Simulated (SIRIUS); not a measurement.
System: PbS, space group P-6m2 (No. 187).

The given structure:
```cif
data_structure
_symmetry_space_group_name_H-M 'P 1'
_symmetry_Int_Tables_number 1
_cell_length_a 4.0897
_cell_length_b 4.0897
_cell_length_c 3.7882
_cell_angle_alpha 90.000
_cell_angle_beta 90.000
_cell_angle_gamma 120.000
_cell_volume 54.87
loop_
_atom_site_label
_atom_site_type_symbol
_atom_site_fract_x
_atom_site_fract_y
_atom_site_fract_z
_atom_site_occupancy
Pb1 Pb 0.00000 0.00000 0.00000 1
S1 S 0.66667 0.33333 0.50000 1
```

Calculation (SIRIUS 7.12.0): all-electron LAPW DFT, no spin polarisation; energies at scaled volumes of the given cell, shape and fractions fixed, counted from the fit's minimum, third-order Birch-Murnaghan fit. Level: PBEsol.

- k mesh: 8×8×7
- occupations: Fermi–Dirac
- smearing width: 0.05 eV
- potentials: all electron FP LAPW
- program settings: basis apw+lo standard, gk cutoff 3.41 1/bohr, pw cutoff 20 1/bohr

What does the calculation give for the energy against volume? The volume takes the values 25.79, 26.34, 26.89, 27.44, 27.98, 28.53, 29.08 Å³/atom.

A third-order Birch–Murnaghan fit gives V0 = 25.93 Å³/atom, B0 = 55.5 GPa and B′ = 4.2. The energy rises from 0.15 meV/atom at volume 25.79 Å³/atom to 54.58 meV/atom at 29.08 Å³/atom.

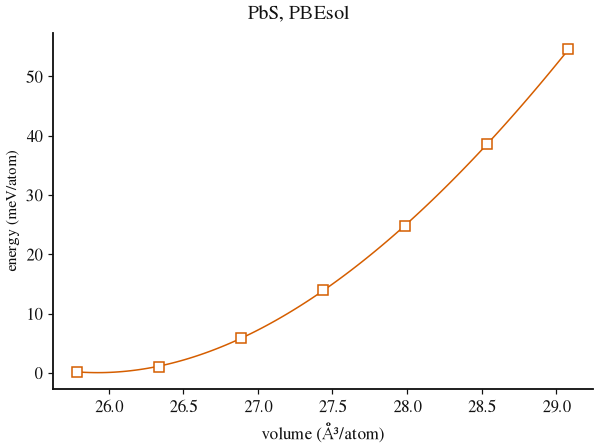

Keep in mind: spin-orbit coupling left out, heavy elements; the atomic fractions, and in a volume scan the shape, are frozen while scaling, which makes layered, chain and framework solids too stiff.

The PBEsol equation of state behind this (2 atoms in its input) took 9.5 min of wall time on one thread of Arm Neoverse V2. The host was shared with other jobs.
